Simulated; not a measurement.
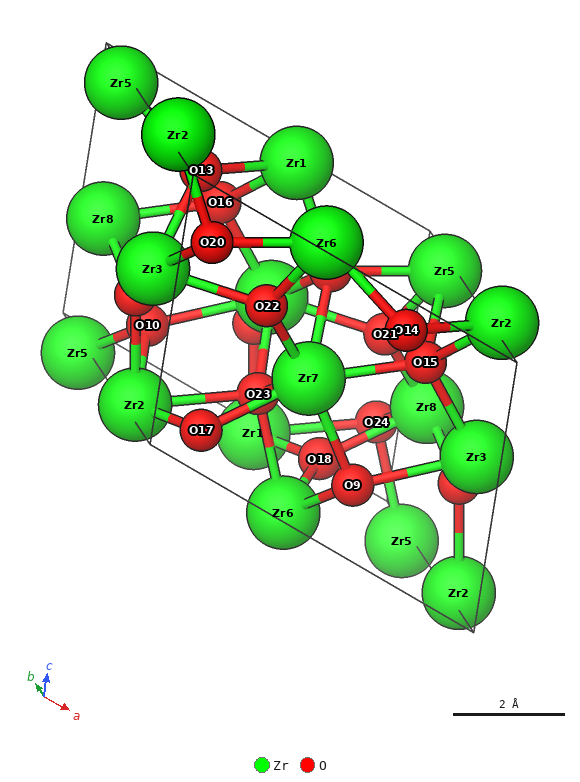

Fig. 1: The structure (ball-and-stick view of the cell of the calculation, seen slightly off an axis; atoms are numbered from 1 in the order of the input). An atom can appear more than once, as a periodic image. Near neighbours in the periodic cell (some may lie outside the picture): Zr has 7 O at 2.04 to 2.30 Å; O has 4 Zr at 2.14 to 2.30 Å; O has 3 Zr at 2.04 to 2.18 Å.

## ZrO2: a failed or faulty run and its cure

System: ZrO2 (Pca2₁, 24 atoms in the cell).
Method of run A: DFT, PBE, plane waves, PAW.

The structure derives from a Materials Project entry. Text and figures count atoms from 1; the logs count them from 0 in places.

**Input, run A**
```yaml
crystal:
  lattice:
    - [0.0, -5.0980965452, 5.1279674097]
    - [0.0, -5.0980965452, -5.1279674097]
    - [5.323793471, 5.0980965452, 0.0]
  atoms:
    - { symbol: Zr, position: [0.5231342615, 0.7732342466, 0.0306040092] }
    - { symbol: Zr, position: [0.0231342615, 0.2732342466, 0.0306040092] }
    - { symbol: Zr, position: [0.0073697627, 0.2574697477, 0.5306040092] }
    - { symbol: Zr, position: [0.5073697627, 0.7574697477, 0.5306040092] }
    - { symbol: Zr, position: [0.9767657534, 0.7268657385, 0.9693959908] }
    - { symbol: Zr, position: [0.4767657534, 0.2268657385, 0.9693959908] }
    - { symbol: Zr, position: [0.4925302523, 0.2426302373, 0.4693959908] }
    - { symbol: Zr, position: [0.9925302523, 0.7426302373, 0.4693959908] }
    - { symbol: O, position: [0.6310500905, 0.1295556408, 0.2260007942] }
    - { symbol: O, position: [0.1310500905, 0.6295556408, 0.2260007942] }
    - { symbol: O, position: [0.5170577485, 0.9124512231, 0.364464586] }
    - { symbol: O, position: [0.0170577485, 0.4124512231, 0.364464586] }
    - { symbol: O, position: [0.2020133629, 0.5974068375, 0.864464586] }
    - { symbol: O, position: [0.7020133629, 0.0974068375, 0.864464586] }
    - { symbol: O, position: [0.8464451534, 0.3449507037, 0.7260007942] }
    - { symbol: O, position: [0.3464451534, 0.8449507037, 0.7260007942] }
    - { symbol: O, position: [0.1525931625, 0.0479866371, 0.135535414] }
    - { symbol: O, position: [0.6525931625, 0.5479866371, 0.135535414] }
    - { symbol: O, position: [0.6204443592, 0.6189499095, 0.7739992058] }
    - { symbol: O, position: [0.1204443592, 0.1189499095, 0.7739992058] }
    - { symbol: O, position: [0.8375487769, 0.7329422515, 0.635535414] }
    - { symbol: O, position: [0.3375487769, 0.2329422515, 0.635535414] }
    - { symbol: O, position: [0.4050492963, 0.4035548466, 0.2739992058] }
    - { symbol: O, position: [0.9050492963, 0.9035548466, 0.2739992058] }
basis:
  ecutwfc: 420
  xc_grid: 2
kpoints:
  mp_grid: { grid: [2, 2, 2], shift: [0.5, 0.5, 0.5] }
hamiltonian:
  xc: pbe
scf:
  occupations: { method: fermi_dirac, width: 0.3 }
  n_extra_bands: 0
  max_iter: 100
output:
  forces: true
  eigenvalues: true
  stress: true
```

Launched with:
```bash
dft run input.yaml --threads 4 --pin off --max-ram 10240MiB --backend cpu --events-out ev --progress --plain --runs-dir out
```

Hardware: 4 threads of Arm Neoverse V1, 24 GiB of memory available, shared host.

**Output (run A)**
```
Error: inconsistent input (scf.n_extra_bands, scf.occupations.method): n_bands = 96 leaves no empty band above the 96 bands per channel that the deck's 192 electrons occupy, and the occupations search for the Fermi level (a smearing at a finite width, or tetrahedra): a level found among occupied bands alone can fill a metal as an insulator; raise scf.n_extra_bands until at least 97 bands are solved (omitted, it auto-derives to 129) (see scf.n_extra_bands in the input reference)
```

Question: What went wrong, and how is the input to be mended?

Answer: This input holds a deliberate fault: too few bands (`scf.n_extra_bands` and `scf.occupations`). Smearing needs empty bands above the Fermi level. The program refused the input: “inconsistent input (scf.n_extra_bands, scf.occupations.method): n_bands = 96 leaves no empty band above the 96 bands per channel that the deck's 192 electrons occupy, and the occupations search for the Fermi level (a smearing at a finite width, or tetrahedra): a level found among occupied bands alone can fill a metal as an insulator …”

A run of the same system that converges differs from this input as follows (lines with − go, lines with + come):
```diff
-  occupations: { method: fermi_dirac, width: 0.3 }
-  n_extra_bands: 0
-  max_iter: 100
+  occupations: { method: gaussian, width: 0.01 }
```

**Output, shortened to warnings, some set-up lines, iterations and results (run B)**
```
Basis set: ecut = 420 eV, 5413 PW (Γ), exchange–correlation on 100×100×100 points (8 copies of the dense FFT grid, shifted against one another)
Symmetry: 8 space group operations
k-points: 3 of 8 (time reversal used)
Initial density: superposition of atomic densities (neutral atoms: chi_scale 0, normalization atom), corrected by the library's trained network
[...]
SCF iter   1: F=—  HF=-42591.693932 eV  |F-HF|=—  |Δ(HF+E_count)|=         —  Δρ=4.08e-3  dr2=3.92e-2  ethr=1.77e-3  ⟨swp⟩=5.3  Hψ=1301  notcnv=0  defer=24
SCF iter   2: F=—  HF=-42591.688483 eV  |F-HF|=—  |Δ(HF+E_count)|=   5.45e-3  Δρ=2.18e-3  dr2=4.97e-3  ethr=2.04e-5  ⟨swp⟩=2.3  Hψ=717  notcnv=0  defer=49
SCF iter   3: F=—  HF=-42591.688857 eV  |F-HF|=—  |Δ(HF+E_count)|=   3.74e-4  Δρ=1.04e-3  dr2=1.57e-3  ethr=2.59e-6  ⟨swp⟩=2.0  Hψ=523  notcnv=0  defer=22
SCF iter   4: F=—  HF=-42591.689344 eV  |F-HF|=—  |Δ(HF+E_count)|=   4.88e-4  Δρ=4.64e-4  dr2=3.16e-4  ethr=8.19e-7  ⟨swp⟩=2.7  Hψ=553  notcnv=0  defer=22
SCF iter   5: F=—  HF=-42591.689433 eV  |F-HF|=—  |Δ(HF+E_count)|=   8.90e-5  Δρ=1.03e-4  dr2=1.84e-5  ethr=1.65e-7  ⟨swp⟩=2.0  Hψ=455  notcnv=0  defer=22
SCF iter   6: F=—  HF=-42591.689052 eV  |F-HF|=—  |Δ(HF+E_count)|=   3.81e-4  Δρ=1.93e-5  dr2=8.39e-7  ethr=9.57e-9  ⟨swp⟩=2.3  Hψ=542  notcnv=0  defer=22
SCF iter   7: F=-42591.689052 eV  HF=-42591.689052 eV  |F-HF|=2.97e-8  |Δ(HF+E_count)|=   1.27e-7  Δρ=3.65e-6  dr2=2.05e-8  ethr=5.21e-11  ⟨swp⟩=9.7  Hψ=1392  notcnv=0
SCF 1 converged in 7 iterations: F = -42591.689052 eV  dr2 = 2.05e-8
SCF converged after 7 iterations
Free energy (F): -42591.689052 eV
Harris-Foulkes:  -42591.689052 eV  (|F-HF|=2.97e-8)
Internal energy: -42591.689052 eV  (E = F + TS)
E sigma→0 (E₀):  -42591.689052 eV
Fermi energy:    12.735598 eV
--- Per-component energies (eV) ---
  E_band       = -674.615652
  E_kinetic    = 5488.423612
  E_local      = -9641.827427  (includes V_loc(G=0)·N_el)
  E_nonlocal   = 1371.294011
  E_hartree    = 3181.743974
  E_xc         = -2491.322089
  E_vxc        = -3056.534608  (∫ρ·V_xc dr)
  E_paw        = -26150.562378  (= ΣΔE_a)
  E_vpaw       = -1199.499652  (= ΣTr[D̂ρ^β])
  E_aug_tail   = 0.039666  (compensation charges beyond the density's cutoff)
  E_ewald      = -14349.478421
  E_smearing   = -0.000000  (= −TS)
  E_closure    = -0.000000  (closes the sum)
  Σ components = -42591.689052   (vs F -42591.689052, Δ=0.00e0)
--- Forces (eV/Å), atoms counted from 1 ---
  atom   1  Zr    -0.00149906     0.00116610     0.00605823
  atom   2  Zr    -0.00149906     0.00116610     0.00605823
  atom   3  Zr    -0.00149906    -0.00116610     0.00605823
  atom   4  Zr    -0.00149906    -0.00116610     0.00605823
  atom   5  Zr     0.00149906    -0.00116610     0.00605823
  atom   6  Zr     0.00149906    -0.00116610     0.00605823
  atom   7  Zr     0.00149906     0.00116610     0.00605823
  atom   8  Zr     0.00149906     0.00116610     0.00605823
  atom   9  O     -0.00112233     0.00007082    -0.00232332
  atom  10  O     -0.00112233     0.00007082    -0.00232332
  atom  11  O      0.00119582    -0.00235770    -0.00374808
  atom  12  O      0.00119582    -0.00235770    -0.00374808
  atom  13  O      0.00119582     0.00235770    -0.00374808
  atom  14  O      0.00119582     0.00235770    -0.00374808
  atom  15  O     -0.00112233    -0.00007082    -0.00232332
  atom  16  O     -0.00112233    -0.00007082    -0.00232332
  atom  17  O     -0.00119582    -0.00235770    -0.00374808
  atom  18  O     -0.00119582    -0.00235770    -0.00374808
  atom  19  O      0.00112233    -0.00007082    -0.00232332
  atom  20  O      0.00112233    -0.00007082    -0.00232332
  atom  21  O     -0.00119582     0.00235770    -0.00374808
  atom  22  O     -0.00119582     0.00235770    -0.00374808
  atom  23  O      0.00112233     0.00007082    -0.00232332
  atom  24  O      0.00112233     0.00007082    -0.00232332
  max |Σ_I F_I| component: 1.05e-4 eV/Å
--- Stress (GPa, compression-positive) ---
        0.034736       0.000000       0.000000
        0.000000      -0.003342      -0.000000
        0.000000       0.000000       0.014726
  P = ⅓ Tr σ = 0.0154 GPa (0.154 kbar)
```

**The two runs side by side**

```tsv
quantity	run A	run B
outcome	refused	converged
free energy per atom (eV)	–	−1774.6537
gap on the mesh (eV)	–	3.97
pressure (GPa)	–	0.02
volume per atom (Å³)	–	11.60
largest force (eV/Å)	–	0.006
SCF iterations	–	7
irreducible k-points	–	3
plane waves at Γ	–	5413
```
